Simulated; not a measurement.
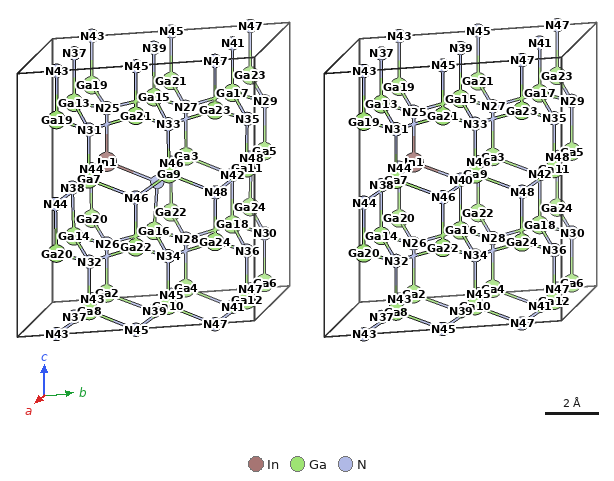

Two geometries of a defect cell of composition InGa$_{23}$N$_{24}$, drawn at one scale. One is the start of a relaxation, the other its converged end. A ball-and-stick model of the cell of the calculation (origin shifted), seen slightly off an axis.

Level of theory: DFT, PBE, plane-wave PAW, default files, scalar-relativistic, frozen cores. Settings: plane-wave cutoff 420 eV; k-point mesh 4 × 3 × 3; occupations fermi dirac; smearing width 0.01 eV; no spin polarisation; potentials kind: paw, frozen_core: stored; atoms relaxed in a fixed cell; force threshold 0.02 eV/Å; at most 50 steps.

### Which geometry has the lower energy?

The left one is the relaxed one. N40 moves most: 0.17 Å roughly along [2 3 −1]. Largest moves by element: N 0.17 Å, Ga 0.07 Å, In 0.03 Å. The lattice vectors keep their values. Among the contacts that change: In1–N40 1.930 → 2.095 Å, In1–N44 1.930 → 2.087 Å, In1–N38 1.930 → 2.083 Å, In1–N25 1.989 → 2.106 Å. Among the angles between lasting bonds that change: N38–Ga7–N44 111.0° → 102.4°, In1–N44–Ga7 111.0° → 105.2°, N40–Ga3–N42 111.0° → 105.2°. The energy falls by 1.321 eV per cell of the calculation in 4 geometry steps. The largest force component goes from 3.9 to 0.0039 eV/Å. The run took 5.6 min on 4 threads of Intel(R) Xeon(R) Platinum 8375C CPU @ 2.90GHz (Ice Lake), with other jobs on the host, peak memory 4.8 GiB.

Limits of the set-up: the periodic images lie only 6.4 Å apart, so the values are limited by the cell's size.
